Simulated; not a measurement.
Take the following structure.

```xyz
6
Lattice="4.5460 -0.0682 -0.0682 -2.3321 3.9710 -0.0250 -0.1779 -0.1779 11.8620" Properties=species:S:1:pos:R:3 pbc="T T T"
Bi    2.2356    1.2605    1.1258
Bi   -0.1164    2.5476    5.0942
Bi    2.1723    3.8612    2.6813
Bi    2.0776    3.7665    8.9944
Bi    2.1524    1.1773    6.6746
Bi   -0.1996    2.4644   10.6430
```

Describe what this structure looks like.

Answer. The element is bismuth. Strictly the space group is P-1 (No. 2, within 0.01 Å). It is a distorted form of a rhombohedral (trigonal R) structure, space group R-3m (No. 166) within 0.45 Å: α-arsenic (A7) type. The cell holds six atoms. The neighbours of Bi are three Bi in a trigonal pyramidal arrangement at 3.03 to 3.10 Å. The bonds build Bi layers parallel to (001).

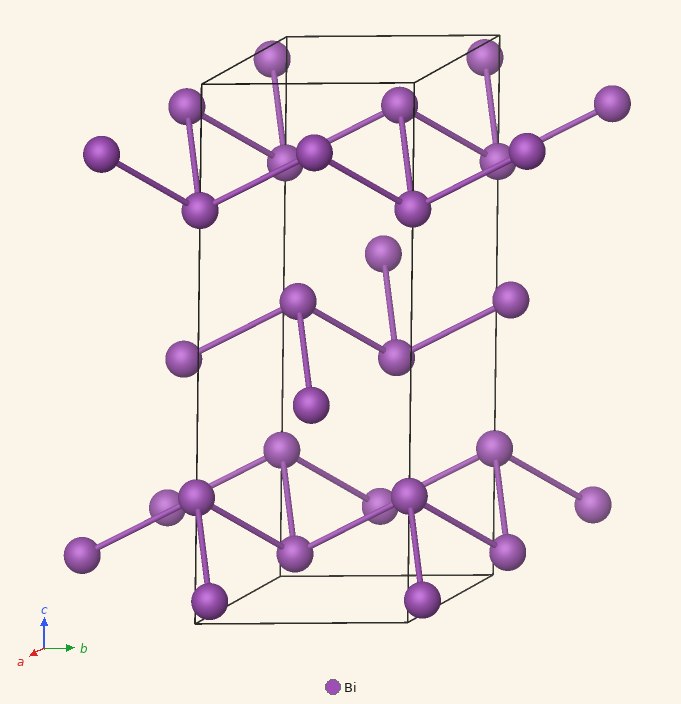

Ball-and-stick representation of a periodic structure, projected slightly off an axis. The lines enclose the drawn cell (a repeat of the simulation cell); boundary atoms appear with their images. The bonded neighbours beyond the faces are included. Colours: bismuth purple.

Starting structure: a measured structure from the Crystallography Open Database. The cell was then strained or its atoms displaced on purpose. An electronic-structure calculation with the program was run on it.

The run behind this (2 atoms in its input) needed 20 s of wall time on one thread of Intel Xeon 6975P-C (Granite Rapids), with a peak memory of 0.95 GiB. Launch command: `dft run input.yaml --threads 1 --pin off --max-ram 3072MiB --backend cpu --events-out ev --progress --plain --runs-dir out`. The host was shared with other jobs. The program was a development build.
